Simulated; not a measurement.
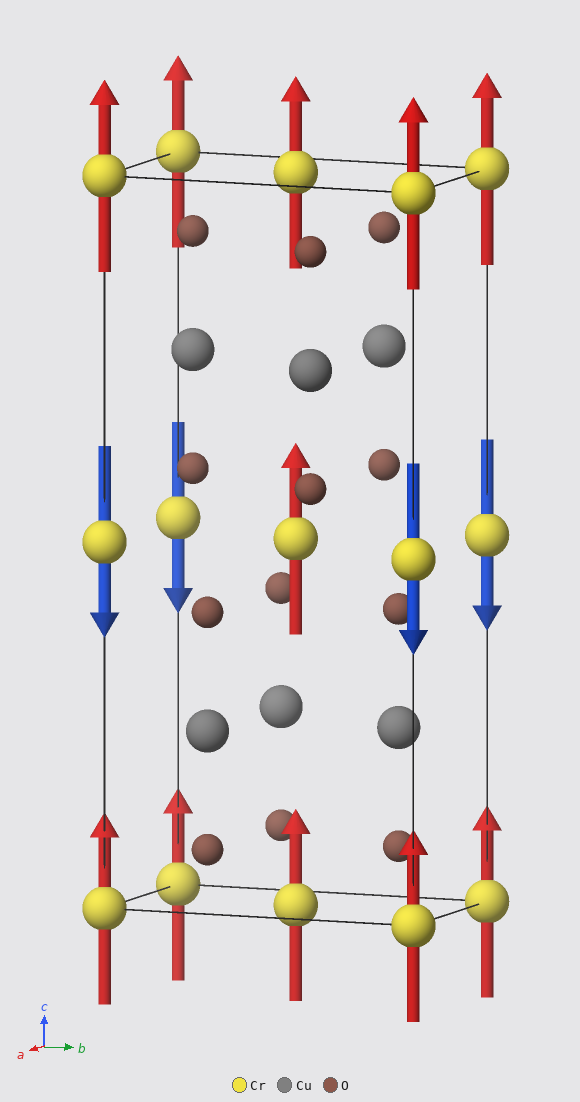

We look at a spheres-only model of the crystal slightly off an axis. One cell (the run's own, in a reduced setting) is framed, with atoms on its boundary repeated. Arrows are the site magnetic moments above 0.25 μB (those induced on non-metal atoms are left out); longer means larger, and red and blue are up and down (without spin-orbit coupling the axis itself is arbitrary).

This is one of several states within 2 meV/atom of each other for CrCuO₂. Electronic-structure method: DFT, PAW plane waves, PBE+U. Parameters: plane waves to 420 eV, k-points about 0.36 Å⁻¹ apart, Fermi-Dirac smearing of 0.1 eV, U = 7.65 eV and J = 0.62 eV on Cr d, U = 3.65 eV and J = 0.66 eV on Cu d, collinear spins.

### Name the magnetic order and give the moments.

Ferrimagnetic (within this cell). Site moments: 3 Cr +2.4 μB and 1 Cr −2.4 μB. The net spin moment of the whole cell is 6.0 μB, including what lies between the atoms and on sites without an arrow.

The structure is a structure as deposited in the Crystallography Open Database, scaled to 96.2 % of the listed volume; no relaxation was done. A calculation with the program used it as input.

At this level of theory the cell isn't at rest (compressed, at 19 GPa), so its distances can differ from those at equilibrium, the more so the softer the solid, and its magnetic state may change on relaxation.

Run time: the run behind this (16 atoms in its input) took 2.3 min (wall time) on 2 threads (processor not recorded). The program was a development build.
